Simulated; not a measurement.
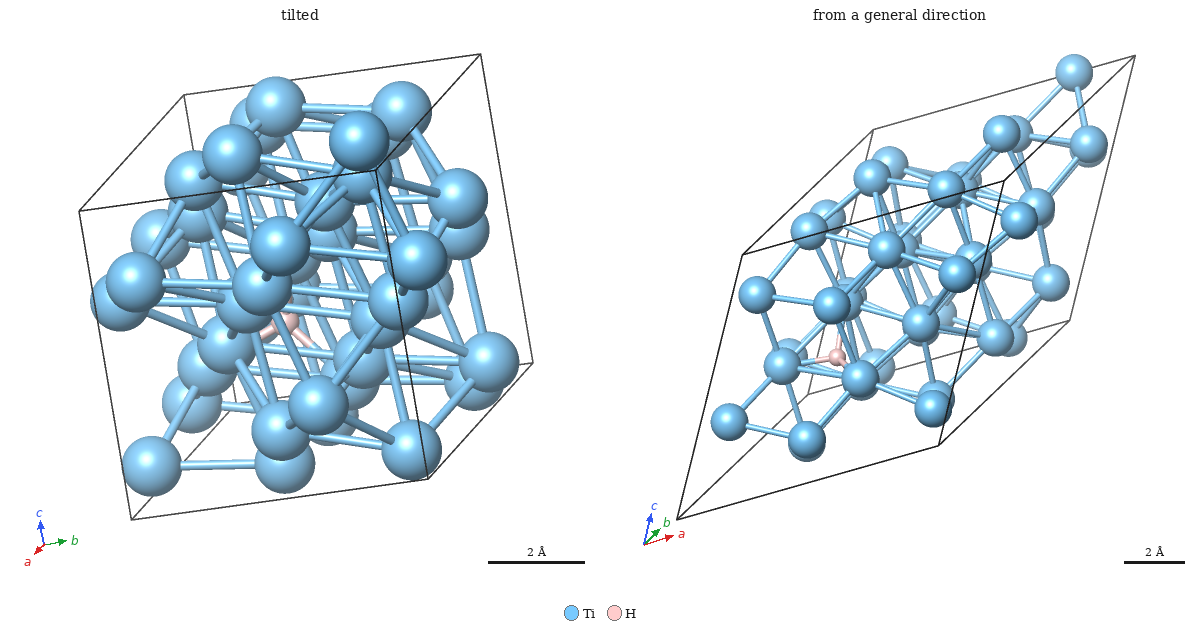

The figure gives a ball-and-stick picture of the atoms, viewed slightly off an axis and from a general direction. The frame is the supercell; atoms at its boundary are shown with their periodic copies. The host is Ti, in a cell of 32 sites, and the cell is neutral.

Question: What defect is present?

Answer: An interstitial hydrogen atom. It is bonded to four Ti in a tetrahedral arrangement at about 1.9 Å. Some metal-metal contacts may not be counted.

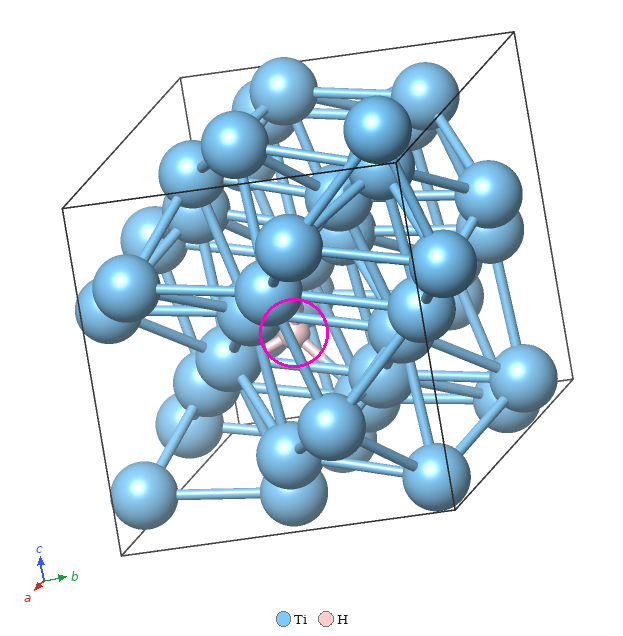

The same cell with a ring at the defect's site.

The atoms were relaxed in the host's cell with DFT PBE, scalar-relativistic, plane waves, PAW.

Timing: the PBE relaxation behind this (33 atoms in its input) took 2.9 min of wall time on 4 threads of AMD EPYC 9R45 (Zen 5), with a peak memory of 3.2 GiB. The machine was shared with other jobs. The program was a development build.
